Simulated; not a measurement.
# Run report: AlCr₂, single-point calculation (part 1 of 2)

System: AlCr₂ (I4/mmm, 3 atoms in the cell).
Method: DFT, PBE, PAW with the program's default frozen-core files, scalar-relativistic.

The structure derives from a Materials Project entry. It belongs to a series of runs on one base structure; here: moments start +- on spinors, PAW files. Figures and captions count atoms from 1; the log counts them from 0 in places.

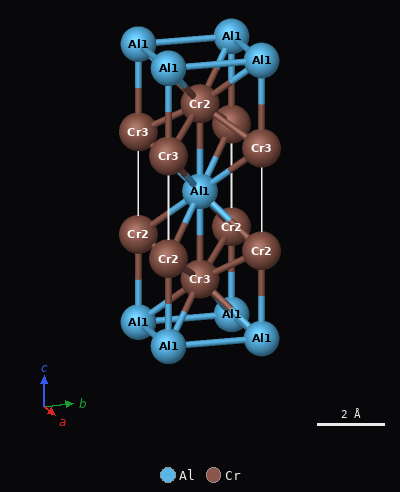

**Figure 1.** The input geometry (ball-and-stick view of the cell 2 times as large as that of the calculation, set on its symmetry axes, seen slightly off an axis; atoms are numbered from 1 in the order of the input).

## The input
```yaml
crystal:
  lattice:
    - [-1.465389668, 1.465389668, 4.3128422586]
    - [1.465389668, -1.465389668, 4.3128422586]
    - [1.465389668, 1.465389668, -4.3128422586]
  atoms:
    - { symbol: Al, position: [0.0, 0.0, 0.0] }
    - { symbol: Cr, position: [0.31549273, 0.31549273, 0.0], spin: 3.0, spin_axis: [0.0, 0.0, 1.0] }
    - { symbol: Cr, position: [0.68450727, 0.68450727, 0.0], spin: 3.0, spin_axis: [0.0, 0.0, -1.0] }
magnetization:
  noncollinear: true
kpoints:
  mp_grid: { grid: [12, 12, 12] }
scf:
  occupations: { method: fermi_dirac, width: 0.08 }
  lower_state_search: "off"
hamiltonian:
  xc: pbe
  pseudopotentials: { kind: paw }
output:
  eigenvalues: false
  write_density: true
  write_potential: true
  elf: true
  volumetric_format: npy
```

Hardware: 2 threads of AMD EPYC (Zen 5), 16 GiB of memory available, shared host.

Launch command:
```bash
dft run input.yaml --threads 2 --pin off --max-ram 6144MiB --backend cpu --events-out ev --progress --plain --runs-dir out
```

## What the program printed
```
settings of this run that can trade accuracy for cost: output.eigenvalues: false. Do not mix this run's numbers with those of runs without the same settings; the input reference describes each key
Engine: dft, x86_64-unknown-linux-gnu
Pseudopotentials: kind: paw
Pseudopotential: Al, paw, valence charge 3, recommended cutoff 420 eV (normal), Al.paw
Pseudopotential: Cr, paw, valence charge 14, recommended cutoff 420 eV (normal), Cr.paw
Functional definition: PBE
  parameter kappa = 0.804
  parameter beta = 0.06672455060314922
  exchange = pbe_x(kappa = kappa, mu = beta*pi^2/3)
  correlation = pbe_c(beta = beta)
Crystal: 3 atoms, lattice volume = 37.045 Å³
Basis set: ecut = 420 eV, 699 PW (Γ)
Bands: 40, of which v1, the nominal top of the filled ones, is band 31 counted from 1 (30 counted from 0)
Symmetry: 16 space group operations + 16 with time reversal
Moments: of one size on atoms that these operations exchange, one fixing the others by the rotation that the starting moments gave each, and all in one plane where the starting moments lie in one or along one axis (crystal.symmetry.detect: false holds none)
k-points: 163 of 1728
Non-local potential: Al, projectors of the file, l = 0: 2, l = 1: 2, l = 2: 1
Non-local potential: Cr, projectors of the file, l = 0: 3, l = 1: 2, l = 2: 3, l = 3: 1
PAW form: soft (Blöchl's): semilocal exchange-correlation on the pseudo side does not see the compensation charge
PAW one-centre angular grid: Al, 110 points (default); XC on 64 Gauss nodes
PAW one-centre angular grid: Cr, 590 points (default); XC on 64 Gauss nodes
Initial density: superposition of atomic densities (chi_scale 0.1, normalization cell)
Starting moments: Σ|m| = 6 μB on 2 of 3 sites
Starting magnetic order: antiferromagnet; an inversion exchanges its spin sublattices: spin-degenerate at every k-point
Initial wavefunctions: pseudopotential atomic-orbital guess
Functional: x = pbe(κ = 0.804, μ = 0.2195149727645171), c = pbe(β = 0.06672455060314922)
SCF iter   1: F=—  HF=-7295.144981 eV  |F-HF|=—  |Δ(HF+E_count)|=         —  Δρ=2.54e-1  dr2=1.25e1  dr2_m=5.47e0  ethr=3.10e-3  |M|=6.12e-17 ∫|m|=3.13e0 μB  |m|>n=0.0e0 m-floor=3.3e-2 τ_xc=0.0e0  β_m=0.30  ⟨swp⟩=6.2  Hψ=24915  notcnv=0  defer=2
preconditioner: auto → Kerker (q_TF=auto, 2.648 Å⁻¹)  [metal: Δε(μ)=0.031 eV  Ē_g=5.447 eV  σ=0.080 eV  W_gap=0.10  n_scr=10 (ndim 8)  ℏωp=23.6 eV  f_vac=0.000  D(μ)=1.83/eV (n_scr^D=12)]
spin=Noncollinear: Kerker preconditioning applied to the charge; magnetization (m_x, m_y, m_z) channels mix plain (no charge-response kernel on spin).
SCF iter   2: F=—  HF=-7293.268453 eV  |F-HF|=—  |Δ(HF+E_count)|=    1.88e0  Δρ=1.59e-1  dr2=2.20e0  dr2_m=2.15e0  ethr=3.10e-3  |M|=5.66e-16 ∫|m|=3.30e0 μB  |m|>n=0.0e0 m-floor=3.3e-2 τ_xc=0.0e0  β_m=0.30  ⟨swp⟩=3.0  Hψ=15069  notcnv=0  defer=8
SCF iter   3: F=—  HF=-7293.012969 eV  |F-HF|=—  |Δ(HF+E_count)|=   2.55e-1  Δρ=1.05e-1  dr2=2.68e-1  dr2_m=9.30e-1  ethr=3.10e-3  |M|=5.38e-16 ∫|m|=3.35e0 μB  |m|>n=0.0e0 m-floor=3.3e-2 τ_xc=0.0e0  β_m=0.30  ⟨swp⟩=3.1  Hψ=13044  notcnv=0  defer=2
SCF iter   4: F=—  HF=-7293.068556 eV  |F-HF|=—  |Δ(HF+E_count)|=   5.56e-2  Δρ=9.24e-2  dr2=3.59e-2  dr2_m=7.25e-1  ethr=8.64e-4  |M|=4.96e-16 ∫|m|=3.12e0 μB  |m|>n=0.0e0 m-floor=3.3e-2 τ_xc=0.0e0  β_m=0.30  ⟨swp⟩=2.6  Hψ=13211  notcnv=0
SCF iter   5: F=—  HF=-7293.120602 eV  |F-HF|=—  |Δ(HF+E_count)|=   5.20e-2  Δρ=7.28e-2  dr2=1.67e-2  dr2_m=4.49e-1  ethr=1.16e-4  |M|=6.16e-16 ∫|m|=3.01e0 μB  |m|>n=0.0e0 m-floor=3.3e-2 τ_xc=0.0e0  β_m=0.30  ⟨swp⟩=2.2  Hψ=12798  notcnv=0
SCF iter   6: F=—  HF=-7293.154456 eV  |F-HF|=—  |Δ(HF+E_count)|=   3.39e-2  Δρ=6.19e-2  dr2=1.54e-3  dr2_m=3.25e-1  ethr=5.40e-5  |M|=1.39e-16 ∫|m|=2.87e0 μB  |m|>n=0.0e0 m-floor=3.3e-2 τ_xc=0.0e0  β_m=0.30  ⟨swp⟩=2.0  Hψ=12758  notcnv=0
SCF iter   7: F=—  HF=-7293.190859 eV  |F-HF|=—  |Δ(HF+E_count)|=   3.64e-2  Δρ=5.39e-2  dr2=2.14e-3  dr2_m=2.47e-1  ethr=4.95e-6  |M|=2.88e-17 ∫|m|=2.74e0 μB  |m|>n=0.0e0 m-floor=3.3e-2 τ_xc=0.0e0  β_m=0.30  ⟨swp⟩=2.0  Hψ=12120  notcnv=0
SCF iter   8: F=—  HF=-7293.218352 eV  |F-HF|=—  |Δ(HF+E_count)|=   2.75e-2  Δρ=4.65e-2  dr2=3.84e-5  dr2_m=1.83e-1  ethr=4.95e-6  |M|=9.38e-17 ∫|m|=2.62e0 μB  |m|>n=0.0e0 m-floor=3.3e-2 τ_xc=0.0e0  β_m=0.30  ⟨swp⟩=2.1  Hψ=11464  notcnv=0
SCF iter   9: F=—  HF=-7293.238977 eV  |F-HF|=—  |Δ(HF+E_count)|=   2.06e-2  Δρ=4.15e-2  dr2=2.70e-4  dr2_m=1.47e-1  ethr=1.24e-7  |M|=9.83e-17 ∫|m|=2.51e0 μB  |m|>n=0.0e0 m-floor=3.3e-2 τ_xc=0.0e0  β_m=0.30  ⟨swp⟩=3.0  Hψ=13856  notcnv=0
SCF iter  10: F=—  HF=-7293.255904 eV  |F-HF|=—  |Δ(HF+E_count)|=   1.69e-2  Δρ=3.72e-2  dr2=5.34e-4  dr2_m=1.17e-1  ethr=1.24e-7  |M|=1.51e-16 ∫|m|=2.40e0 μB  |m|>n=0.0e0 m-floor=3.3e-2 τ_xc=0.0e0  β_m=0.30  ⟨swp⟩=3.0  Hψ=13718  notcnv=0
Mixer restart at iter 10: flushing history
spin-set hold released at iteration 10 (site moments contracting): the magnetisation degrees of freedom join the quasi-Newton model from the next iteration; the mixer history was flushed
SCF iter  11: F=—  HF=-7293.269601 eV  |F-HF|=—  |Δ(HF+E_count)|=   1.37e-2  Δρ=3.33e-2  dr2=3.05e-4  dr2_m=9.42e-2  ethr=1.24e-7  |M|=3.09e-16 ∫|m|=2.30e0 μB  |m|>n=0.0e0 m-floor=3.3e-2 τ_xc=0.0e0  β_m=0.26  ⟨swp⟩=3.0  Hψ=13288  notcnv=0
SCF iter  12: F=—  HF=-7293.307866 eV  |F-HF|=—  |Δ(HF+E_count)|=   3.83e-2  Δρ=2.27e-2  dr2=5.54e-4  dr2_m=4.37e-2  ethr=1.24e-7  |M|=1.62e-16 ∫|m|=1.95e0 μB  |m|>n=0.0e0 m-floor=3.3e-2 τ_xc=0.0e0  β_m=0.45  ⟨swp⟩=3.7  Hψ=16921  notcnv=0
SCF iter  13: F=—  HF=-7293.343811 eV  |F-HF|=—  |Δ(HF+E_count)|=   3.59e-2  Δρ=8.97e-3  dr2=2.23e-3  dr2_m=6.83e-3  ethr=1.24e-7  |M|=6.68e-17 ∫|m|=1.37e0 μB  |m|>n=0.0e0 m-floor=3.3e-2 τ_xc=0.0e0  β_m=0.61  ⟨swp⟩=4.0  Hψ=18557  notcnv=0
SCF iter  14: F=—  HF=-7293.353054 eV  |F-HF|=—  |Δ(HF+E_count)|=   9.24e-3  Δρ=5.98e-3  dr2=1.81e-4  dr2_m=3.04e-3  ethr=1.24e-7  |M|=6.51e-19 ∫|m|=1.08e0 μB  |m|>n=0.0e0 m-floor=3.3e-2 τ_xc=0.0e0  β_m=0.80  ⟨swp⟩=3.2  Hψ=15782  notcnv=0
SCF iter  15: F=—  HF=-7293.363686 eV  |F-HF|=—  |Δ(HF+E_count)|=   1.06e-2  Δρ=2.29e-3  dr2=1.09e-4  dr2_m=4.46e-4  ethr=1.24e-7  |M|=3.26e-18 ∫|m|=4.95e-1 μB  |m|>n=0.0e0 m-floor=3.3e-2 τ_xc=0.0e0  β_m=0.90  ⟨swp⟩=3.9  Hψ=17837  notcnv=0
SCF iter  16: F=—  HF=-7293.365929 eV  |F-HF|=—  |Δ(HF+E_count)|=   2.24e-3  Δρ=8.65e-4  dr2=9.32e-5  dr2_m=6.36e-5  ethr=1.24e-7  |M|=1.77e-17 ∫|m|=1.45e-1 μB  |m|>n=0.0e0 m-floor=3.3e-2 τ_xc=0.0e0  β_m=0.95  ⟨swp⟩=3.5  Hψ=15627  notcnv=0
SCF iter  17: F=—  HF=-7293.366166 eV  |F-HF|=—  |Δ(HF+E_count)|=   2.37e-4  Δρ=1.18e-4  dr2=2.62e-6  dr2_m=1.18e-6  ethr=1.24e-7  |M|=4.01e-20 ∫|m|=1.74e-2 μB  |m|>n=0.0e0 m-floor=3.3e-2 τ_xc=0.0e0  β_m=0.98  ⟨swp⟩=3.0  Hψ=14288  notcnv=0
SCF iter  18: F=—  HF=-7293.366170 eV  |F-HF|=—  |Δ(HF+E_count)|=   3.63e-6  Δρ=2.73e-5  dr2=1.98e-7  dr2_m=6.31e-8  ethr=8.45e-9  |M|=4.37e-19 ∫|m|=1.94e-3 μB  |m|>n=0.0e0 m-floor=3.3e-2 τ_xc=0.0e0  β_m=0.99  ⟨swp⟩=3.6  Hψ=14216  notcnv=0
iter 19 did not close the SCF: its close was put off for a magnetic moment that had not settled (scf_convergence_deferred on its scf_iter line)
SCF iter  19: F=-7293.366170 eV  HF=-7293.366170 eV  |F-HF|=2.32e-9  |Δ(HF+E_count)|=   3.08e-8  Δρ=1.23e-5  dr2=6.94e-9  dr2_m=1.28e-8  ethr=3.23e-10  |M|=9.69e-20 ∫|m|=2.27e-3 μB  |m|>n=0.0e0 m-floor=3.3e-2 τ_xc=0.0e0  β_m=0.99  ⟨swp⟩=3.0  Hψ=14772  notcnv=0
iter 20 did not close the SCF: its close was put off for a magnetic moment that had not settled (scf_convergence_deferred on its scf_iter line)
SCF iter  20: F=-7293.366170 eV  HF=-7293.366170 eV  |F-HF|=1.06e-10  |Δ(HF+E_count)|=   4.89e-8  Δρ=3.08e-6  dr2=4.85e-10  dr2_m=8.08e-10  ethr=2.24e-11  |M|=6.10e-20 ∫|m|=5.68e-4 μB  |m|>n=0.0e0 m-floor=3.3e-2 τ_xc=0.0e0  β_m=1.00  ⟨swp⟩=1.0  Hψ=20818  notcnv=0
SCF iter  21: F=-7293.366170 eV  HF=-7293.366170 eV  |F-HF|=7.09e-11  |Δ(HF+E_count)|=   3.23e-9  Δρ=5.81e-7  dr2=8.40e-11  dr2_m=4.76e-12  ethr=1.57e-12  |M|=2.55e-22 ∫|m|=1.86e-5 μB  |m|>n=0.0e0 m-floor=3.3e-2 τ_xc=0.0e0  ⟨swp⟩=1.0  Hψ=21207  notcnv=0
WARN: the starting moments were not kept: the SCF closed with an absolute magnetisation of 1.8e-5 μB, where they sum to 6 μB in size (2 sites). That is at most 0.1 of that sum. Measured as dr2_m measures the in/out step, that magnetisation stands 1.7e-10 eV from none, at or under the dr2_threshold of 1.0e-7 eV: it is no larger than a step whose dr2_m would equal this threshold. The system may hold no moment; this SCF shows only that its start led to no more than that. To try another start: raise the starting moments (crystal.atoms[].spin, magnetization.per_species, magnetization.initial_magnetization, or on a non-collinear deck that types none of these the spinor_matrix: blocks that start its atoms; where the total moment is fixed, keep their sum and leave initial_magnetization as it is; typed ones take the place of any that the run laid by itself, positive ones on a crystal's lanthanoids without a Hubbard term where scf.initial_density.shell_occupations: [] is typed) or, if the notice of its spin-set hold's release reads "site moments contracting" or "site moments show no strong build", lengthen the hold (scf.mixing.spin_hold: { on: { confirm: 4 } }). Each may lead to a state that holds a moment. A second SCF, from the converged charge density, with the starting moments and any scf.initial_density.shell_occupations laid on it anew, would have followed, and was not run: the deck does not ask for one (magnetization.retry_lost_moments is false, the default). To let it run, set magnetization.retry_lost_moments: true and run the deck again, where that key's refused combinations let it; where memory then withholds it, that run's warning says so.
SCF 1 converged in 21 iterations: F = -7293.366170 eV  dr2 = 8.40e-11
  greatest PAW one-centre occupation: 1.000 electrons in one spin orbital (limit 2), on the Cr atom at site 1 (counted from 0), in its partial waves of l = 0
```

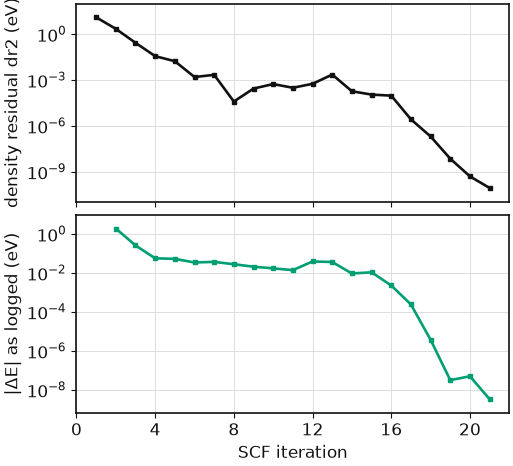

**Figure 2.** Convergence of the self-consistent field: density residual dr2 and size of the energy change against the SCF iteration. The residual falls unevenly and jumps up by a factor of two or more 2 times on the way down.

```
SCF converged after 21 iterations
Stability not checked: this state was not tested for a lower state beside it, because this non-collinear magnet's GGA is evaluated by the locally collinear projection, under which the energy is not smooth in the magnetisation (locally_collinear_gga; see scf.lower_state_search)
Magnetization: |M| = 0.0000 μB,  M = (+0.0000, +0.0000, +0.0000) μB
Absolute magnetization: 0.0000 μB (∫|m|, with the PAW one-centre terms)
Moment direction: held on its axis by an average over the rotations of spin about it
  site 0: m = (+0.0000, +0.0000, +0.0000) μB, |m| = 0.0000 μB  (R = 1.08 Å)
  site 1: m = (+0.0000, +0.0000, +0.0000) μB, |m| = 0.0000 μB  (R = 0.97 Å)
  site 2: m = (+0.0000, +0.0000, -0.0000) μB, |m| = 0.0000 μB  (R = 0.97 Å)
Free energy (F): -7293.366170 eV
Harris-Foulkes:  -7293.366170 eV  (|F-HF|=7.09e-11)
Internal energy: -7293.312766 eV  (E = F + TS)
E sigma→0 (E₀):  -7293.339468 eV
Entropy (-TS):   -0.053404 eV (-17.801 meV/atom)
Fermi energy:    15.439559 eV
```

The run behind this (3 atoms in its input) took 22 s (wall time) on 2 threads of AMD EPYC 9R45 (Zen 5). The machine was shared, so the time is rough. The program was a development build.
